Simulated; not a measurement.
A periodic structure is given below.

```cif
data_structure
_symmetry_space_group_name_H-M 'P 1'
_symmetry_Int_Tables_number 1
_cell_length_a 6.6218
_cell_length_b 6.6218
_cell_length_c 6.6218
_cell_angle_alpha 90.000
_cell_angle_beta 90.000
_cell_angle_gamma 90.000
_cell_volume 290.35
loop_
_atom_site_label
_atom_site_type_symbol
_atom_site_fract_x
_atom_site_fract_y
_atom_site_fract_z
_atom_site_occupancy
Si1 Si 0.10300 0.10300 0.10300 1
Si2 Si 0.89700 0.39700 0.10300 1
Si3 Si 0.10300 0.89700 0.39700 1
Si4 Si 0.39700 0.10300 0.89700 1
Si5 Si 0.39700 0.39700 0.39700 1
Si6 Si 0.10300 0.60300 0.89700 1
Si7 Si 0.89700 0.10300 0.60300 1
Si8 Si 0.60300 0.89700 0.10300 1
Si9 Si 0.60300 0.60300 0.60300 1
Si10 Si 0.39700 0.89700 0.60300 1
Si11 Si 0.60300 0.39700 0.89700 1
Si12 Si 0.89700 0.60300 0.39700 1
Si13 Si 0.89700 0.89700 0.89700 1
Si14 Si 0.60300 0.10300 0.39700 1
Si15 Si 0.39700 0.60300 0.10300 1
Si16 Si 0.10300 0.39700 0.60300 1
```

**What crystal do these data define?**

The element is silicon. The structure has Ia-3 (No. 206) symmetry and a body-centred cubic lattice. The cell holds 16 atoms. Each Si atom is coordinated by four Si in a distorted tetrahedral arrangement at 2.36 to 2.38 Å. The bonds build a three-dimensional framework.

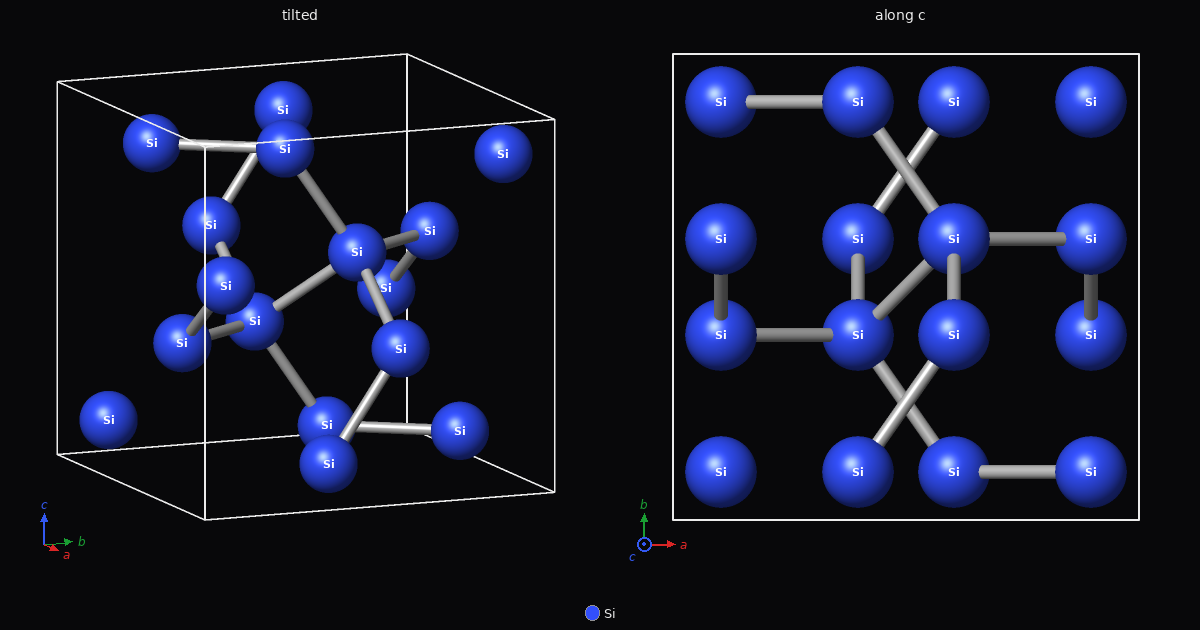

Ball-and-stick drawing of the structure, looking slightly off an axis and along the c axis. The wireframe shows the conventional unit cell.

Provenance: a structure based on an entry of the Crystallography Open Database. Earlier steps of the study, as a rule a relaxation of our own, may have changed the cell and positions, so they can lie some per cent off the listed ones. It was the input of a calculation with the program.

A run of the r2SCAN single point behind this (8 atoms in its input) took 3.1 s of wall time on 2 threads of Arm Neoverse V1, with a peak memory of 0.76 GiB. Launch command: `dft run input.yaml --threads 2 --pin off --max-ram 5120MiB --backend cpu --events-out ev --progress --plain --runs-dir out`. The host was shared, so the time is rough. The program was a development build.
